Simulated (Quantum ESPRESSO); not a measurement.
## MoSe$_{2}$: 7 runs along one coordinate

System: MoSe$_{2}$ (R3m, 3 atoms in the cell).
Method: Kohn-Sham DFT of a periodic cell, PBEsol, GBRV 1.5 PBEsol, no spin polarisation (Quantum ESPRESSO 7.5).

The 7 runs differ only in the geometry, by an even scaling of the cell at fixed fractional positions. The structure derives from a Materials Project entry.

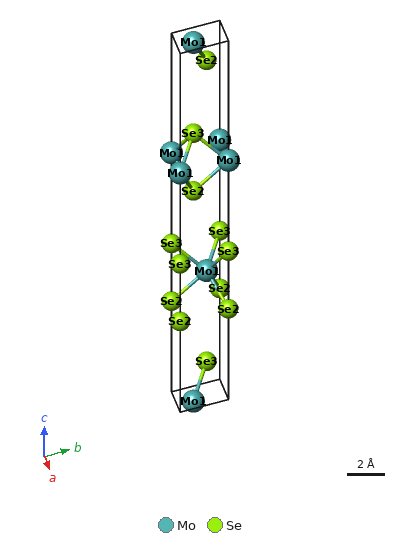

Figure 1. The structure of run 4 (ball-and-stick view of the cell 3 times as large as that of the calculation, set on its symmetry axes, seen at an oblique angle; atoms are numbered from 1 in the order of the input). An atom can appear more than once, as a periodic image.

**Input of run 4**
```
&CONTROL
  calculation = 'scf'
  prefix = 'pwscf'
  outdir = './tmp'
  pseudo_dir = './pseudo'
  tstress = .true.
  disk_io = 'nowf'
/
&SYSTEM
  ibrav = 0
  nat = 3
  ntyp = 2
  ecutwfc = 45
  ecutrho = 360
  nbnd = 20
  occupations = 'smearing'
  smearing = 'fd'
  degauss = 0.00367493
/
&ELECTRONS
  conv_thr = 6d-10
  electron_maxstep = 120
  mixing_beta = 0.5
/
ATOMIC_SPECIES
Mo    95.9500 mo_pbesol_v1.uspp.F.UPF
Se    78.9710 se_pbesol_v1.uspp.F.UPF
CELL_PARAMETERS angstrom
   1.6600684646    0.9584409749    6.8597863850
  -1.6600684646    0.9584409749    6.8597863850
   0.0000000000   -1.9168819498    6.8597863850
ATOMIC_POSITIONS crystal
Mo     0.6667599600    0.6667599600    0.6667599600
Se     0.2530624500    0.2530624500    0.2530624500
Se     0.4138445900    0.4138445900    0.4138445900
K_POINTS automatic
9 9 9 0 0 0
```

Command:
```bash
OMP_NUM_THREADS=1 mpirun -n 2 pw.x -nk 2 -in pw.in > pw.out
```

Lattice vectors (Å) and fractional positions of run 4:
```
   1.660068    0.958441    6.859786
  -1.660068    0.958441    6.859786
   0.000000   -1.916882    6.859786
Mo  0.666760  0.666760  0.666760
Se  0.253062  0.253062  0.253062
Se  0.413845  0.413845  0.413845
```

Run 3 differs from it as follows:
```diff
-   1.6600684646    0.9584409749    6.8597863850
-  -1.6600684646    0.9584409749    6.8597863850
-   0.0000000000   -1.9168819498    6.8597863850
+   1.6489267298    0.9520082913    6.8137461630
+  -1.6489267298    0.9520082913    6.8137461630
+   0.0000000000   -1.9040165826    6.8137461630
```

**Results, with one run withheld**

| run | volume per atom (Å³) | free energy per atom, from the lowest run given (meV) | pressure (GPa) | gap on the mesh (eV) |
| --- | --- | --- | --- | --- |
| 1 | 20.519 | 9.46 | 4.83 | 1.19 |
| 2 | 20.956 | 0.00 | 1.90 | 1.19 |
| 3 | 21.392 | ? | ? | ? |
| 4 | 21.829 | 3.01 | −3.07 | 1.17 |
| 5 | 22.265 | 13.95 | −5.17 | 1.15 |
| 6 | 22.702 | 30.29 | −7.03 | 1.13 |
| 7 | 23.139 | 51.45 | −8.70 | 1.11 |

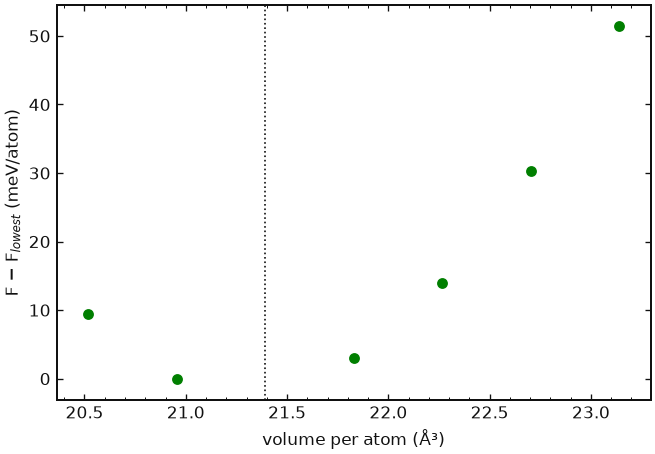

Figure 2. Free energy per atom of the runs given; the dotted line marks run 3.

Fit the runs given and predict run 3.

A cubic polynomial in V^(−2/3) (the Birch–Murnaghan form), fitted to the 6 runs given, misses them by at most 0.01 meV per atom. With x = V^(−2/3) − 0.12787 Å⁻², it reads F = 3.8008 − 5051.4 x + 1.0803e+06 x² + 2.3549e+06 x³ (meV per atom). At run 3 it gives −1.88 meV per atom, and the run itself gives −1.87. The slope of the fit gives a pressure −dF/dV of −0.60 GPa there, and the run prints −0.73 GPa. The two needn't agree exactly: the fit is approximate, and the printed stress carries an error of its own. The fit has its minimum at 21.288 Å³ per atom, where V d²F/dV² gives 124 GPa. Cell shape and fractional positions are held, so this is the stiffness under even scaling; the relaxed bulk modulus wasn't computed and can be far lower in a crystal of layers, chains or molecules like this one. The gap on the mesh goes, without turning, from 1.19 eV in run 1 to 1.11 eV in run 7; run 3 has 1.18 eV. These are gaps of this functional on this mesh, which can miss the band edges; they aren't the measured gap.

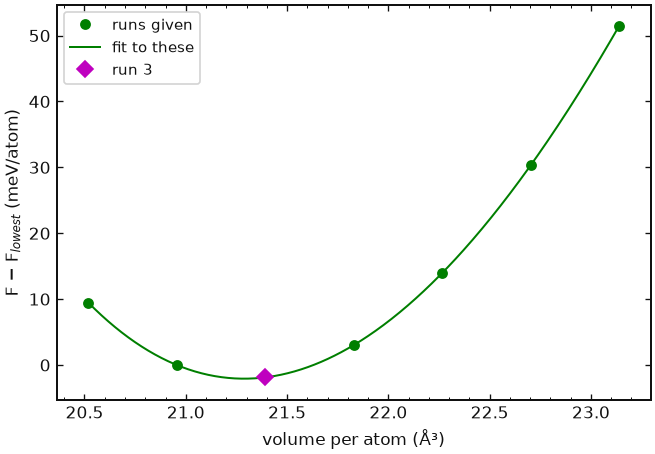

Figure 3. The fit and the withheld run.

**Some lines of the output (run 3)**
```
[...]
     total energy              =    -226.01318048 Ry
     total energy              =    -225.99578376 Ry
     total energy              =    -226.10431498 Ry
     total energy              =    -226.10515276 Ry
     total energy              =    -226.10527376 Ry
     total energy              =    -226.10529060 Ry
     total energy              =    -226.10529210 Ry
     total energy              =    -226.10529263 Ry
     total energy              =    -226.10529269 Ry
     the Fermi energy is     9.9924 ev
!    total energy              =    -226.10529269 Ry
     The total energy is F=E-TS. E is the sum of the following terms:
     Computing stress (Cartesian axis) and pressure
          total   stress  (Ry/bohr**3)                   (kbar)     P=       -7.30
```

Run times: 7 timed runs behind this (PBEsol single point; inputs of 3 atoms) took 74 to 81 s of wall time each (median 76 s), on 2 MPI ranks of Intel Xeon 6975P-C (Granite Rapids). The hosts were shared with other jobs, which can slow a run.
